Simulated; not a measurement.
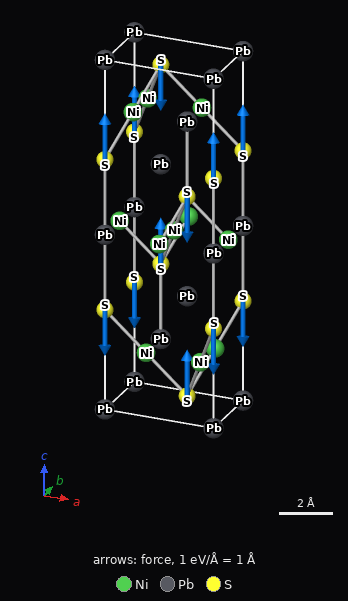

Starting geometry of crystalline Ni3Pb2S2 (set up in R-3m) (coarse preliminary run) with the computed forces as blue arrows. Style: ball-and-stick. Shown: the conventional cell (3 times the calculation's cell), slightly off an axis. Lengths and directions refer to the drawn axes.

Computed with an electronic-structure code, DFT PBE+D3(BJ), scalar-relativistic, plane waves, PAW. (plane-wave cutoff 420 eV; k-point mesh 4 × 4 × 4; occupations gaussian; smearing width 0.1 eV; no spin polarisation; cell and atoms relaxed; force threshold 0.05 eV/Å; at most 70 steps)

Q: What follows when this structure is relaxed?

A: It isn't relaxed: the largest force vector, on S atoms, is 1.81 eV/Å. The atoms end up moving mostly along the starting forces (cosine between the two patterns 1.00). The largest moves relative to the cell, 0.14 Å, are those of S atoms. Pb and Ni stay in place. The volume changes by −0.5 %, with a = b 5.576 → 5.557 Å (−0.3 %), c 13.658 → 13.681 Å (+0.2 %). Among the contacts that change: Pb–S 2.937 → 3.083 Å, Ni–S 2.281 → 2.181 Å. Bond angles that change, for instance: Ni–S–Ni 75.3° → 79.1°, Ni–S–Pb 135.1° → 132.6°. The space group stays R-3m (No. 166). After 3 accepted moves (4 points after the start) the energy has fallen by 0.277 eV per cell of the calculation. The largest force component goes from 1.8 to 0.0047 eV/Å. The pressure goes from −3.95 to 0.23 GPa. The SCF was repeated once at an unchanged geometry on a basis and grid sized afresh for the cell, which shifted the energy by 0.1 meV per cell of the calculation at most. Cost: 18 s on 2 threads of Arm Neoverse V1, on a shared host, peak memory 0.47 GiB.
